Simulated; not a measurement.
**SnSe2: single-point calculation**

SnSe2 (P-3m1, 3 atoms in the cell), computed with DFT PBE, scalar-relativistic, plane waves, PAW, no spin polarisation.

The structure derives from an entry of the Crystallography Open Database. Figures and captions count atoms from 1; the log counts them from 0 in places.

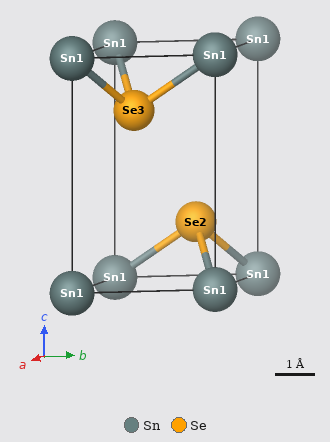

*The structure as given in the input (ball-and-stick view of the cell of the calculation, seen slightly off an axis; atoms are numbered from 1 in the order of the input).*

### Key numbers

- outcome: converged
- space group (tolerance 0.01 Å): P-3m1 (164)
- electrons treated: 46
- free energy: −16963.2639 eV
- Fermi energy: 8.511 eV
- gap on the k-point mesh: 0.82 eV
- pressure: 5.57 GPa
- largest force (length of the vector): 0.780 eV/Å
- hardware: 1 thread of AMD EPYC (Zen 3), 189 GiB of memory available, shared host
- wall time: 3.9 s
- peak memory: 0.38 GiB

### Notes

The cell is under a pressure of 5.6 GPa at this level, so it is not at its volume of zero pressure.

### Input file
```yaml
crystal:
  lattice:
    - [3.811, 0.0, 0.0]
    - [-1.9055, 3.3004228138, 0.0]
    - [0.0, 0.0, 6.136]
  atoms:
    - { symbol: Sn, position: [0.0, 0.0, 0.0] }
    - { symbol: Se, position: [0.3333333333, 0.6666666667, 0.249] }
    - { symbol: Se, position: [0.6666666667, 0.3333333333, 0.751] }
basis:
  ecutwfc: 420
kpoints:
  mp_grid: { grid: [6, 6, 4] }
hamiltonian:
  xc: pbe
scf:
  occupations: { method: gaussian, width: 0.1 }
output:
  forces: true
  stress: true
  eigenvalues: true
```

Launched with:
```bash
dft run input.yaml --threads 1 --pin off --max-ram 3072MiB --backend cpu --events-out ev --progress --plain --runs-dir out
```

### What the program printed
```
Engine: dft, x86_64-unknown-linux-gnu
Pseudopotentials: kind: paw
Pseudopotential: Sn, paw, valence charge 14, recommended cutoff 420 eV (normal), Sn.paw
Pseudopotential: Se, paw, valence charge 16, recommended cutoff 420 eV (normal), Se.paw
Functional definition: PBE
  parameter kappa = 0.804
  parameter beta = 0.06672455060314922
  exchange = pbe_x(kappa = kappa, mu = beta*pi^2/3)
  correlation = pbe_c(beta = beta)
Crystal: 3 atoms, lattice volume = 77.178 Å³
Basis set: ecut = 420 eV, 1485 PW (Γ), exchange–correlation on 54×54×90 points (8 copies of the dense FFT grid, shifted against one another)
Bands: 28, of which v1, the nominal top of the filled ones, is band 23 counted from 1 (22 counted from 0)
Symmetry: 12 space group operations
Space group: P-3m1 (ITA 164), of the structure as read, at distance tolerance 4.3e-5 Å
k-points: 24 of 144
Non-local potential: Sn, projectors of the file, l = 0: 2, l = 1: 2, l = 2: 2, l = 3: 2
Non-local potential: Se, projectors of the file, l = 0: 2, l = 1: 2, l = 2: 3, l = 3: 1
PAW form: soft (Blöchl's): semilocal exchange-correlation on the pseudo side does not see the compensation charge
PAW one-centre angular grid: Sn, 590 points (default); XC on 64 Gauss nodes
PAW one-centre angular grid: Se, 590 points (default); XC on 64 Gauss nodes
Initial density: superposition of atomic densities (neutral atoms: chi_scale 0, normalization atom), corrected by the library's trained network
Initial wavefunctions: pseudopotential atomic-orbital guess
Functional: x = pbe(κ = 0.804, μ = 0.2195149727645171), c = pbe(β = 0.06672455060314922)
SCF iter   1: F=—  HF=-16963.265060 eV  |F-HF|=—  |Δ(HF+E_count)|=         —  Δρ=1.59e-3  dr2=2.95e-3  ethr=1.77e-3  ⟨swp⟩=6.1  Hψ=2912  notcnv=0
preconditioner: auto → Resta (q_TF=auto, 2.503 Å⁻¹)  ε∞=2.8  [insulator: Δε(μ)=0.843 eV  Ē_g=16.238 eV  σ=0.100 eV  W_gap=1.00  n_scr=22 (ndim 8)  ℏωp=21.6 eV  f_vac=0.080  D(μ)=0.00/eV (n_scr^D=0)  ε∞_Penn≈2.8]
SCF iter   2: F=—  HF=-16963.263730 eV  |F-HF|=—  |Δ(HF+E_count)|=   1.33e-3  Δρ=7.15e-4  dr2=2.50e-4  ethr=6.42e-6  ⟨swp⟩=2.8  Hψ=1384  notcnv=0
SCF iter   3: F=—  HF=-16963.263826 eV  |F-HF|=—  |Δ(HF+E_count)|=   9.54e-5  Δρ=3.35e-4  dr2=4.68e-5  ethr=5.44e-7  ⟨swp⟩=2.0  Hψ=1202  notcnv=0
SCF iter   4: F=—  HF=-16963.263858 eV  |F-HF|=—  |Δ(HF+E_count)|=   3.23e-5  Δρ=1.05e-4  dr2=5.27e-6  ethr=1.02e-7  ⟨swp⟩=2.0  Hψ=840  notcnv=0
SCF iter   5: F=—  HF=-16963.263864 eV  |F-HF|=—  |Δ(HF+E_count)|=   5.79e-6  Δρ=1.91e-5  dr2=3.08e-7  ethr=1.15e-8  ⟨swp⟩=2.0  Hψ=842  notcnv=0
SCF iter   6: F=-16963.263864 eV  HF=-16963.263864 eV  |F-HF|=3.39e-8  |Δ(HF+E_count)|=   3.79e-7  Δρ=6.41e-6  dr2=4.07e-8  ethr=2.17e-10  ⟨swp⟩=8.4  Hψ=3179  notcnv=0
SCF 1 converged in 6 iterations: F = -16963.263864 eV  dr2 = 4.07e-8
  greatest PAW one-centre occupation: 1.000 electrons in one spin orbital (limit 2), on the Se atom at site 2 (counted from 0), in its partial waves of l = 2
SCF converged after 6 iterations
Free energy (F): -16963.263864 eV
Harris-Foulkes:  -16963.263864 eV  (|F-HF|=3.39e-8)
Internal energy: -16963.263864 eV  (E = F + TS)
E sigma→0 (E₀):  -16963.263864 eV
Fermi energy:    8.510602 eV
--- Per-component energies (eV) ---
  E_band       = -857.608494
  E_kinetic    = 426.784228
  E_local      = -6101.247972  (includes V_loc(G=0)·N_el)
  E_nonlocal   = -1222.502163
  E_hartree    = 3128.282572
  E_xc         = -590.537122
  E_vxc        = -292.298231  (∫ρ·V_xc dr)
  E_paw        = -7963.847563  (= ΣΔE_a)
  E_vpaw       = 75.095100  (= ΣTr[D̂ρ^β])
  E_aug_tail   = -0.001222  (compensation charges beyond the density's cutoff)
  E_ewald      = -4640.194622
  E_smearing   = -0.000000  (= −TS)
  E_closure    = 0.000000  (closes the sum)
  Σ components = -16963.263864   (vs F -16963.263864, Δ=0.00e0)
--- Forces (eV/Å), atoms counted from 1 ---
  atom   1  Sn    -0.00000000    -0.00000000     0.00000000
  atom   2  Se     0.00000000     0.00000000     0.77981683
  atom   3  Se    -0.00000000    -0.00000000    -0.77981683
  max |Σ_I F_I| component: 2.22e-16 eV/Å
--- Stress (GPa, compression-positive) ---
        5.118258      -0.000000      -0.000000
       -0.000000       5.118258       0.000000
       -0.000000       0.000000       6.477442
  P = ⅓ Tr σ = 5.5713 GPa (55.713 kbar)
--- Band table (eV; the first three rows and the last of 24) ---
  k-point 0: bands = ["-38.6746", "-38.6746", "-38.6746", "-38.6746", "-38.6399", "-38.6399", "-38.6393", "-38.6393", "-38.6263", "-38.6261", "-13.1530", "-13.1530", "-13.1149", "-13.1000", "-13.1000", "-5.8835", "-4.1070", "2.0519", "7.4173", "7.4173", "7.7232", "7.7232", "8.1076", "9.2107", "11.0668", "12.7598", "12.7598", "16.2548"]
  k-point 1: bands = ["-38.6746", "-38.6746", "-38.6746", "-38.6746", "-38.6398", "-38.6398", "-38.6394", "-38.6394", "-38.6263", "-38.6261", "-13.1530", "-13.1530", "-13.1149", "-13.1000", "-13.1000", "-5.8058", "-4.2706", "2.4579", "6.9546", "7.3644", "7.3644", "7.8068", "7.8068", "10.0616", "11.0723", "12.6208", "12.6208", "16.5291"]
  k-point 2: bands = ["-38.6746", "-38.6746", "-38.6746", "-38.6746", "-38.6397", "-38.6397", "-38.6395", "-38.6395", "-38.6263", "-38.6262", "-13.1530", "-13.1530", "-13.1148", "-13.1000", "-13.1000", "-5.7122", "-4.4449", "2.9734", "6.0722", "7.3267", "7.3267", "7.8762", "7.8762", "10.5666", "11.0380", "12.4894", "12.4894", "16.2898"]
  k-point 23: bands = ["-38.6743", "-38.6742", "-38.6742", "-38.6742", "-38.6399", "-38.6397", "-38.6397", "-38.6396", "-38.6259", "-38.6259", "-13.1747", "-13.1747", "-13.0972", "-13.0972", "-13.0815", "-3.7411", "-3.7411", "0.6953", "3.9035", "3.9035", "4.3964", "7.7435", "7.7435", "10.6664", "12.8673", "12.8673", "14.3695", "16.3626"]
```

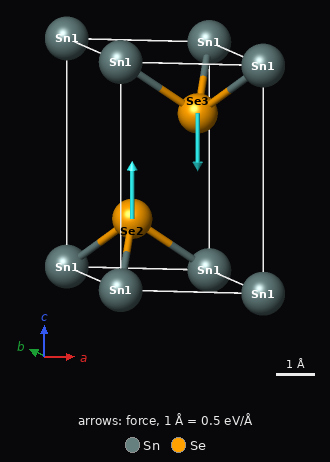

*Forces on the atoms as teal arrows (ball-and-stick view of the cell of the calculation, seen slightly off an axis; atoms are numbered from 1 in the order of the input).*

The largest act on Se2, Se3 (0.78 eV/Å). The geometry is not a stationary point of this energy.
